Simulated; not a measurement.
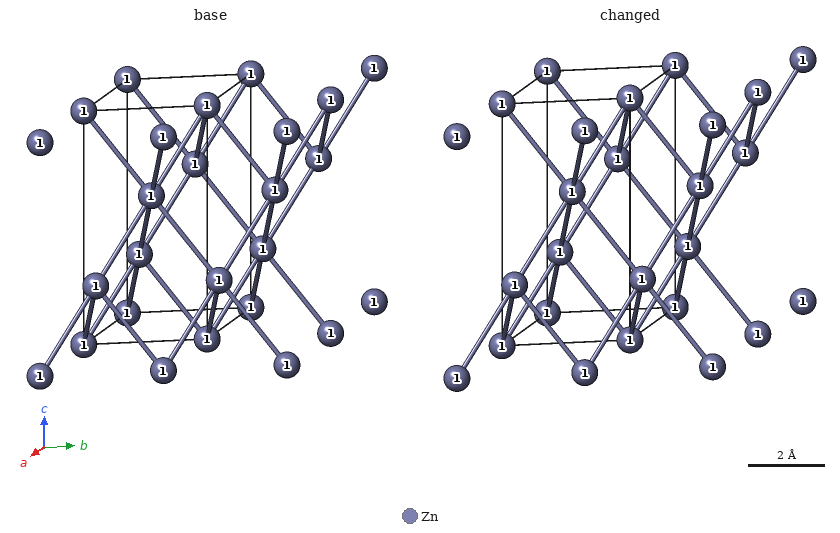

Left: a symmetric starting cell of Zn (made from another compound by putting Zn in place of Hg). Right: the same structure after one change, at the same scale. A ball-and-stick model of the conventional cell (3 times the calculation's cell), repeated 2 × 2 × 1 with one cell outlined, seen slightly off an axis. Lengths and directions refer to the drawn axes.

Level of theory: DFT PBE, scalar-relativistic, plane waves, PAW. (plane-wave cutoff 420 eV; k-point mesh 15 × 15 × 15; occupations gaussian; smearing width 0.1 eV; no spin polarisation)

Q: What was changed?

A: All lengths are scaled by +3.5 % (volume +11.0 %), the atoms keeping their fractional coordinates. No relaxation follows. The starting cell wasn't computed here and needn't be at equilibrium, so the pressure needn't be due to the change alone.

Q: What does the change do?

A: The pressure is −8.3 GPa (not all of it need come from the change, since the unchanged cell can be under pressure at this level too). The principal stresses (compression positive) are −9.0 GPa along c and −8.0 GPa across it. All forces vanish by symmetry. Among the bonded contacts that change: Zn–Zn 2.861 → 2.962 Å. The space group stays R-3m (No. 166).

Time and hardware: the PBE single point behind this took 3.7 s of wall time on one thread (processor not recorded). Command: `dft run input.yaml --threads 1 --pin off --max-ram 1331MiB --backend cpu --events-out ev --progress --plain --runs-dir out`. The program was a development build.
